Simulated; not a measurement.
System: W2N3.

The calculation's input:

```
crystal:
  lattice:
    - [3.2203495452, 0.0, 0.0]
    - [-1.6101747726, 2.5068804631, 0.0]
    - [0.0, 0.0, 15.3045661631]
  atoms:
    - { symbol: W, position: [0.6666666667, 0.3333333333, 0.1546446991] }
    - { symbol: W, position: [0.3333333333, 0.6666666667, 0.8453553009] }
    - { symbol: W, position: [0.3333333333, 0.6666666667, 0.6546446991] }
    - { symbol: W, position: [0.6666666667, 0.3333333333, 0.3453553009] }
    - { symbol: "N", position: [0.6666666667, 0.3333333333, 0.9182231565] }
    - { symbol: "N", position: [0.3333333333, 0.6666666667, 0.0817768435] }
    - { symbol: "N", position: [0.3333333333, 0.6666666667, 0.4182231565] }
    - { symbol: "N", position: [0.6666666667, 0.3333333333, 0.5817768435] }
    - { symbol: "N", position: [0.6666666667, 0.3333333333, 0.75] }
    - { symbol: "N", position: [0.3333333333, 0.6666666667, 0.25] }
basis:
  ecutwfc: 420
kpoints:
  mp_grid: { grid: [18, 18, 4] }
hamiltonian:
  xc: pbe
  dispersion: d3bj
scf:
  occupations: { method: gaussian, width: 0.15 }
output:
  forces: true
  stress: true
  eigenvalues: true
  write_density: true
  write_potential: true
  elf: true
  volumetric_format: npy
```

Launched as:

```sh
dft run input.yaml --threads 2 --pin off --max-ram 5120MiB --backend cpu --events-out ev --progress --plain --runs-dir out
```

Below, planes, directions and counts refer to the conventional cell (a = 3.22 Å, b = 5.01 Å, c = 15.30 Å, α = 90.00°, β = 90.00°, γ = 90.00°).

Space group Cmcm; a structure from a database of computed crystals, not necessarily the ambient phase; changed on purpose from its base cell (strain +0.1125 x Voigt [1, 0, 0, 0, 0, 0], atoms carried along); not relaxed (largest force 1.4 eV/Å); computed pressure about −26 GPa in this cell.

All numbers below come from an electronic-structure code, DFT PBE+D3(BJ), scalar-relativistic, plane waves, PAW.

Q: What will maps of the valence pseudo-density and electron localisation function show?

A: W–W (2.92 Å): the density is about 0.31 e/Å³ at the midpoint; the ELF is about 0.35 at the midpoint.
W–W (2.98 Å): ρ at the midpoint is about 0.31 e/Å³; the ELF is about 0.30 at the midpoint.

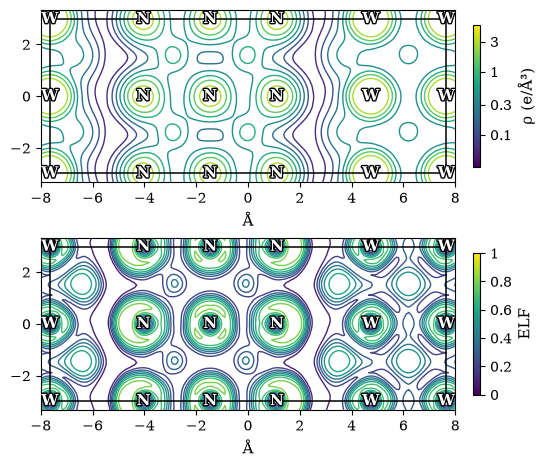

Computed valence pseudo-density and electron localisation function on the (110) plane of the conventional cell, in this order. Atoms just off the plane (W, 0.9 Å away and N, 0.9 Å away) can leave unmarked features too.

Cost: the PBE+D3(BJ) single point behind this (10 atoms in its input) took 67 s of wall time on 2 threads of Arm Neoverse V1, with a peak memory of 1.2 GiB. The host was shared, so the time is rough. The program was a development build.
